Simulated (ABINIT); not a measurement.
**Geometry relaxation of SnO (part 1 of 4)**

SnO (P4/nmm, 4 atoms in the cell), computed with Kohn-Sham DFT of a periodic cell, PBEsol, JTH PAW PBE v2.0, no spin polarisation (ABINIT 10.8.3).

The structure derives from a Materials Project entry.

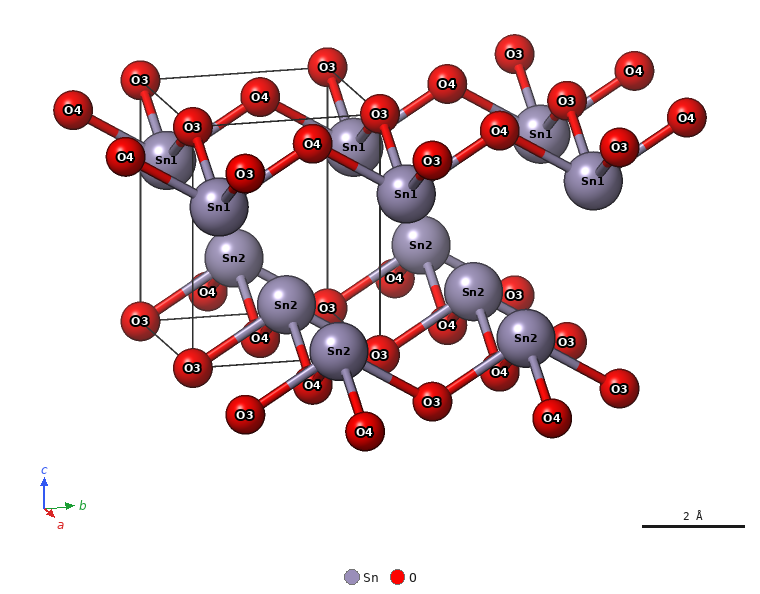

*The structure as given in the input (ball-and-stick view of the cell of the calculation, repeated 2 × 2 × 1, seen slightly off an axis; bonded neighbours outside the cell are drawn too; atoms are numbered from 1 in the order of the input). An atom can appear more than once, as a periodic image.*

Near neighbours in the periodic cell (some may lie outside the picture): Sn has 4 O at 2.23 Å; O has 4 Sn at 2.23 Å.

Key numbers:

| quantity | value |
| --- | --- |
| outcome | converged |
| space group (tolerance 0.01 Å) | P4/nmm (129) |
| electrons treated | 40 |
| free energy | −4671.0141 eV |
| Fermi energy | 6.263 eV |
| gap on the k-point mesh | 0.36 eV |
| pressure | −0.01 GPa |
| final volume | 68.95 Å³ |
| largest force (length of the vector) at the end | 0.001 eV/Å |
| final cell | a = 3.803 Å, b = 3.803 Å, c = 4.768 Å, α = 90.00°, β = 90.00°, γ = 90.00° |
| hardware | 1 thread of Arm Neoverse V2, 24 GiB of memory available, shared host |
| wall time | 6.4 min |
| peak memory | 0.16 GiB |

Input file:
```
# Pseudopotentials
pp_dirpath "./"
pseudos "Sn.GGA_PBE-JTH.xml, O.GGA_PBE-JTH.xml"

# Structure
acell 3*1.0
rprim
     7.2068394886     0.0000000000     0.0000000000
     0.0000000000     7.2068394886     0.0000000000
     0.0000000000     0.0000000000     9.2349277318
ntypat 2
znucl 50 8
natom 4
typat 1 1 2 2
xcart
     3.6034197443     0.0000000000     7.0612671447
     0.0000000000     3.6034197443     2.1736605871
     0.0000000000     0.0000000000     0.0000000000
     3.6034197443     3.6034197443     0.0000000000
chkprim 0
chksymtnons 0
tolsym 1.0e-6

# Plane-wave basis
ecut 23.0
pawecutdg 45.0
pawxcdev 0
pawovlp -1

# k points
kptopt 1
ngkpt 5 5 4
nshiftk 1
shiftk 0.0 0.0 0.0

# Exchange and correlation
ixc -116133

# Bands and occupations
nband 24
occopt 3
tsmear 0.00183747

# SCF cycle
nstep 100
tolvrs 1.0e-9

# Output
iomode 3
prtwf 0
prtden 0
prteig 0
prtebands 0
enunit 2

# Relaxation
ionmov 22
ntime 60
tolmxf 0.0001
optcell 2
dilatmx 1.08
ecutsm 0.5
```

Launch command:
```bash
abinit run.abi > log 2>&1
```

Output:
```
.Version 10.8.3 of ABINIT
 Symmetries : space group P4/n m m (#129); Bravais tP (primitive tetrag.)
================================================================================
 Values of the parameters that define the memory need of the present run
     intxc =       0    ionmov =      22      iscf =      17    lmnmax =      18
     lnmax =       6     mgfft =      45  mpssoang =       3    mqgrid =    3012
     natom =       4  nloc_mem =       2    nspden =       1   nspinor =       1
    nsppol =       1      nsym =      16    n1xccc =       1    ntypat =       2
    occopt =       3   xclevel =       2
       mpw =        3200          nfft =       58320          nkpt =          18
 PAW method is used; the additional fine FFT grid is defined by:
   mgfftf=        64    nfftf =    147456
================================================================================
================================================================================

--------------------------------------------------------------------------------
------------- Echo of variables that govern the present computation ------------
--------------------------------------------------------------------------------
 -outvars: echo values of preprocessed input variables --------
            acell      1.0000000000E+00  1.0000000000E+00  1.0000000000E+00 Bohr
              amu      1.18710000E+02  1.59994000E+01
          chkprim           0
      chksymtnons           0
          dilatmx      1.08000000E+00
             ecut      2.30000000E+01 Hartree
           ecutsm      5.00000000E-01 Hartree
           enunit           2
           ionmov          22
              ixc     -116133
         kptrlatt        5    0    0      0    5    0      0    0    4
          kptrlen      3.60341974E+01
            natom           4
            nband          24
            ngfft          36      36      45
          ngfftdg          48      48      64
             nkpt          18
            nstep         100
             nsym          16
            ntime          60
           ntypat           2
           occopt           3
          optcell           2
        pawecutdg      4.50000000E+01 Hartree
          pawovlp     -1.0000000000E+00
         pawxcdev           0
           prtden           0
        prtebands           0
           prteig           0
            prtwf           0
            rprim      7.2068394886E+00  0.0000000000E+00  0.0000000000E+00
                       0.0000000000E+00  7.2068394886E+00  0.0000000000E+00
                       0.0000000000E+00  0.0000000000E+00  9.2349277318E+00
          spgroup         129
           tolmxf      1.00000000E-04
           tolsym      1.00000000E-06
           tolvrs      1.00000000E-09
           tsmear      1.83747000E-03 Hartree
            typat      1  1  2  2
           useylm           1
           xangst      1.9068476087E+00  0.0000000000E+00  3.7366616505E+00
                       0.0000000000E+00  1.9068476087E+00  1.1502516462E+00
                       0.0000000000E+00  0.0000000000E+00  0.0000000000E+00
                       1.9068476087E+00  1.9068476087E+00  0.0000000000E+00
            xcart      3.6034197443E+00  0.0000000000E+00  7.0612671447E+00
                       0.0000000000E+00  3.6034197443E+00  2.1736605871E+00
                       0.0000000000E+00  0.0000000000E+00  0.0000000000E+00
                       3.6034197443E+00  3.6034197443E+00  0.0000000000E+00
             xred      5.0000000000E-01  0.0000000000E+00  7.6462614000E-01
                       0.0000000000E+00  5.0000000000E-01  2.3537386000E-01
                       0.0000000000E+00  0.0000000000E+00  0.0000000000E+00
                       5.0000000000E-01  5.0000000000E-01  0.0000000000E+00
            znucl       50.00000    8.00000

================================================================================

 chkinp: Checking input parameters for consistency.

================================================================================
== DATASET  1 ==================================================================

--- !DatasetInfo
iteration_state: {dtset: 1, }
dimensions: {natom: 4, nkpt: 18, mband: 24, nsppol: 1, nspinor: 1, nspden: 1, mpw: 3200, }
cutoff_energies: {ecut:  23.0, pawecutdg:  45.0, }
electrons: {nelect:   4.00000000E+01, charge:   0.00000000E+00, occopt:   3.00000000E+00, tsmear:   1.83747000E-03, }
meta: {optdriver: 0, ionmov: 22, optcell: 2, iscf: 17, paral_kgb: 0, }
...

 Real(R)+Recip(G) space primitive vectors, cartesian coordinates (Bohr,Bohr^-1):
 R(1)=  7.2068395  0.0000000  0.0000000  G(1)=  0.1387571  0.0000000  0.0000000
 R(2)=  0.0000000  7.2068395  0.0000000  G(2)=  0.0000000  0.1387571  0.0000000
 R(3)=  0.0000000  0.0000000  9.2349277  G(3)=  0.0000000  0.0000000  0.1082846
 Unit cell volume ucvol=  4.7964862E+02 bohr^3
 Angles (23,13,12)=  9.00000000E+01  9.00000000E+01  9.00000000E+01 degrees

 Coarse grid specifications (used for wave-functions):

 getcut: wavevector=  0.0000  0.0000  0.0000  ngfft=  36  36  45
         ecut(hartree)=     26.827   => boxcut(ratio)=   2.04346

 Fine grid specifications (used for densities):

 getcut: wavevector=  0.0000  0.0000  0.0000  ngfft=  48  48  64
         ecut(hartree)=     52.488   => boxcut(ratio)=   2.04221

--- Pseudopotential description ------------------------------------------------
- pspini: atom type   1  psp file is ./Sn.GGA_PBE-JTH.xml
 Pseudopotential format is: paw10
 basis_size (lnmax)=  6 (lmn_size= 18), orbitals=   0   0   1   1   2   2
 Spheres core radius: rc_sph= 2.51086398
 Shapefunction is BESSEL type: shapef(r,l)=aa(1,l)*jl(q(1,l)*r)+aa(2,l)*jl(q(2,l)*r)
 Radius for shape functions =  1.40702157
 Compensation charge density is not taken into account in XC energy/potential

- pspini: atom type   2  psp file is ./O.GGA_PBE-JTH.xml
 Pseudopotential format is: paw10
 basis_size (lnmax)=  4 (lmn_size=  8), orbitals=   0   0   1   1
 Spheres core radius: rc_sph= 1.41465230
 Shapefunction is SIN type: shapef(r)=[sin(pi*r/rshp)/(pi*r/rshp)]**2
 Radius for shape functions =  1.20231231
 Compensation charge density is not taken into account in XC energy/potential

   2.42505719E+03                                ecore*ucvol(ha*bohr**3)
--------------------------------------------------------------------------------

================================================================================

=== [ionmov=22] Limited-memory Broyden-Fletcher-Goldfarb-Shanno method
================================================================================

--- Iteration: ( 1/60) Internal Cycle: (1/1)
--------------------------------------------------------------------------------

---SELF-CONSISTENT-FIELD CONVERGENCE--------------------------------------------

--- !BeginCycle
iteration_state: {dtset: 1, itime: 1, icycle: 1, }
solver: {iscf: 17, nstep: 100, nline: 4, wfoptalg: 10, }
tolerances: {tolvrs: 1.00E-09, }
...

     iter   Etot(hartree)      deltaE(h)  residm     nres2
 ETOT  1  -171.55900299302    -1.716E+02 2.414E-01 3.132E+01
 ETOT  2  -171.67367121066    -1.147E-01 4.497E-02 1.641E+01
 ETOT  3  -171.65692597024     1.675E-02 3.213E-03 9.839E-01
 ETOT  4  -171.65652381184     4.022E-04 7.248E-03 1.070E-01
 ETOT  5  -171.65633016203     1.936E-04 1.627E-03 6.918E-03
 ETOT  6  -171.65636412900    -3.397E-05 6.306E-03 4.857E-03
 ETOT  7  -171.65635681713     7.312E-06 3.311E-04 3.649E-04
 ETOT  8  -171.65635704675    -2.296E-07 7.555E-04 1.922E-04
 ETOT  9  -171.65635680113     2.456E-07 1.285E-04 4.640E-05
 ETOT 10  -171.65635677573     2.540E-08 3.409E-04 9.894E-06
 ETOT 11  -171.65635676323     1.249E-08 6.198E-05 1.548E-06
 ETOT 12  -171.65635676208     1.154E-09 1.722E-04 1.577E-07
 ETOT 13  -171.65635676188     1.949E-10 5.086E-05 1.565E-09
 ETOT 14  -171.65635676189    -8.527E-12 8.923E-05 4.419E-09
 ETOT 15  -171.65635676188     7.958E-12 4.566E-05 3.893E-11

 At SCF step   15       nres2   =  3.89E-11 < tolvrs=  1.00E-09 =>converged.

 Cartesian components of stress tensor (hartree/bohr^3)
  sigma(1 1)=  2.31224920E-05  sigma(3 2)=  0.00000000E+00
  sigma(2 2)=  2.31224920E-05  sigma(3 1)=  0.00000000E+00
  sigma(3 3)=  1.81348003E-05  sigma(2 1)=  0.00000000E+00

--- !ResultsGS
iteration_state: {dtset: 1, itime: 1, icycle: 1, }
comment   : Summary of ground state results
lattice_vectors:
- [  7.2068395,   0.0000000,   0.0000000, ]
- [  0.0000000,   7.2068395,   0.0000000, ]
- [  0.0000000,   0.0000000,   9.2349277, ]
lattice_lengths: [   7.20684,    7.20684,    9.23493, ]
lattice_angles: [ 90.000,  90.000,  90.000, ] # degrees, (23, 13, 12)
lattice_volume:   4.7964862E+02
convergence: {deltae:  7.958E-12, res2:  3.893E-11, residm:  4.566E-05, diffor: null, }
etotal    :  -1.71656357E+02
entropy   :   0.00000000E+00
fermie    :   2.21184024E-01
cartesian_stress_tensor: # hartree/bohr^3
- [  2.31224920E-05,   0.00000000E+00,   0.00000000E+00, ]
- [  0.00000000E+00,   2.31224920E-05,   0.00000000E+00, ]
- [  0.00000000E+00,   0.00000000E+00,   1.81348003E-05, ]
pressure_GPa:  -6.3137E-01
xred      :
- [  5.0000E-01,   0.0000E+00,   7.6463E-01, Sn]
- [  0.0000E+00,   5.0000E-01,   2.3537E-01, Sn]
- [  0.0000E+00,   0.0000E+00,   0.0000E+00,  O]
- [  5.0000E-01,   5.0000E-01,   0.0000E+00,  O]
cartesian_forces: # hartree/bohr
- [  1.23142540E-31,   1.64190053E-31,  -1.37789511E-03, ]
- [ -4.10475133E-32,  -5.47300177E-32,   1.37789511E-03, ]
- [ -4.10475133E-32,  -5.47300177E-32,   6.40660865E-32, ]
- [ -4.10475133E-32,  -5.47300177E-32,  -1.92198260E-31, ]
force_length_stats: {min:   9.37269258E-32, max:   1.37789511E-03, mean:   6.88947557E-04, }
...

 Integrated electronic density in atomic spheres:
 ------------------------------------------------
 Atom  Sphere_radius  Integrated_density
    1        2.51086         11.88944570
    2        2.51086         11.88944570
    3        1.41465          4.54439134
    4        1.41465          4.54439134

---OUTPUT-----------------------------------------------------------------------

 Cartesian coordinates (xcart) [bohr]
  3.60341974430000E+00  0.00000000000000E+00  7.06126714470000E+00
  0.00000000000000E+00  3.60341974430000E+00  2.17366058710000E+00
  0.00000000000000E+00  0.00000000000000E+00  0.00000000000000E+00
  3.60341974430000E+00  3.60341974430000E+00  0.00000000000000E+00
 Reduced coordinates (xred)
  5.00000000000000E-01  0.00000000000000E+00  7.64626139995107E-01
  0.00000000000000E+00  5.00000000000000E-01  2.35373860004893E-01
  0.00000000000000E+00  0.00000000000000E+00  0.00000000000000E+00
  5.00000000000000E-01  5.00000000000000E-01  0.00000000000000E+00
 Cartesian forces (fcart) [Ha/bohr]; max,rms= 1.37790E-03 5.62523E-04 (free atoms)
  1.23142539774538E-31  1.64190053032718E-31 -1.37789511304320E-03
 -4.10475132581794E-32 -5.47300176775725E-32  1.37789511304320E-03
 -4.10475132581794E-32 -5.47300176775725E-32  6.40660865031415E-32
 -4.10475132581794E-32 -5.47300176775725E-32 -1.92198259509424E-31
 Gradient of E wrt nuclear positions in reduced coordinates (gred)
 -8.87468518373638E-31 -1.18329135783152E-30  1.27247617909543E-02
  2.95822839457879E-31  3.94430452610506E-31 -1.27247617909543E-02
  2.95822839457879E-31  3.94430452610506E-31 -5.91645678915759E-31
  2.95822839457879E-31  3.94430452610506E-31  1.77493703674728E-30
 Scale of Primitive Cell (acell) [bohr]
  1.00000000000000E+00  1.00000000000000E+00  1.00000000000000E+00
 Real space primitive translations (rprimd) [bohr]
  7.20683948860000E+00  0.00000000000000E+00  0.00000000000000E+00
  0.00000000000000E+00  7.20683948860000E+00  0.00000000000000E+00
  0.00000000000000E+00  0.00000000000000E+00  9.23492773180000E+00
 Unitary Cell Volume (ucvol) [Bohr^3]=  4.79648621047928E+02
 Angles (23,13,12)= [degrees]
  9.00000000000000E+01  9.00000000000000E+01  9.00000000000000E+01
 Lengths [Bohr]
  7.20683948860000E+00  7.20683948860000E+00  9.23492773180000E+00
 Stress tensor in cartesian coordinates (strten) [Ha/bohr^3]
  2.31224919918609E-05  0.00000000000000E+00  0.00000000000000E+00
  0.00000000000000E+00  2.31224919918609E-05  0.00000000000000E+00
  0.00000000000000E+00  0.00000000000000E+00  1.81348002567024E-05
 Total energy (etotal) [Ha]= -1.71656356761885E+02

--- Iteration: ( 2/60) Internal Cycle: (1/1)
--------------------------------------------------------------------------------

---SELF-CONSISTENT-FIELD CONVERGENCE--------------------------------------------

--- !BeginCycle
iteration_state: {dtset: 1, itime: 2, icycle: 1, }
solver: {iscf: 17, nstep: 100, nline: 4, wfoptalg: 10, }
tolerances: {tolvrs: 1.00E-09, }
...

     iter   Etot(hartree)      deltaE(h)  residm     nres2
 ETOT  1  -171.65667736152    -1.717E+02 1.296E-03 1.021E-01
 ETOT  2  -171.65643972080     2.376E-04 2.794E-05 4.671E-02
 ETOT  3  -171.65637957629     6.014E-05 4.241E-05 1.913E-03
 ETOT  4  -171.65637914734     4.290E-07 3.384E-05 4.607E-04
 ETOT  5  -171.65637892883     2.185E-07 2.520E-05 1.596E-04
 ETOT  6  -171.65637873213     1.967E-07 2.068E-05 1.476E-05
 ETOT  7  -171.65637874382    -1.169E-08 1.647E-05 6.102E-06
 ETOT  8  -171.65637873480     9.028E-09 1.502E-05 7.267E-07
 ETOT  9  -171.65637873452     2.784E-10 1.188E-05 3.824E-08
 ETOT 10  -171.65637873446     5.244E-11 1.104E-05 6.011E-09
 ETOT 11  -171.65637873446     8.157E-12 8.595E-06 5.631E-10
```
